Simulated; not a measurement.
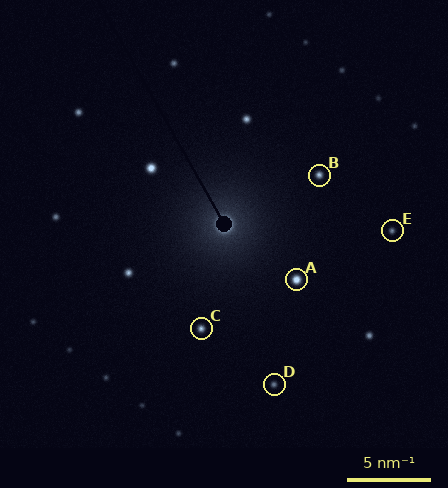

Simulated selected-area electron diffraction pattern (120 kV, kinematic approximation, thin crystal, B = 0.5 Å² for all atoms). The zone axis points towards the electron source and the pattern is seen from the source side.

The sample is ZrO₂, space group P4_2/nmc (No. 137), a = 3.621 Å, c = 5.283 Å. Structure: the geometry relaxed with DFT, PAW plane waves, pbe, spin-orbit.

| atom | site | symmetry | x | y | z |
| --- | --- | --- | --- | --- | --- |
| Zr | 2a | -4m2 | 0.0000 | 0.0000 | 0.0000 |
| O | 4d | 2mm. | 0.0000 | 0.5000 | 0.1928 |

Spot A is indexed 0 -2 0 and spot B 2 -1 -1.

> Index the other marked spots.

C = A − B = -2 -1 1 (d = 1.548 Å). D = 2A − B = -2 -3 1 (d = 0.987 Å). E = A + B = 2 -3 -1 (d = 0.987 Å).

> Find the zone axis.

The cross product of A and B is parallel to [102]; every spot obeys hu + kv + lw = 0.

Timing: the run behind this (6 atoms in its input) took 4.3 min (wall time) on 2 threads of Arm Neoverse N1, with a peak memory of 0.66 GiB. The host was shared, and the program was a development build.
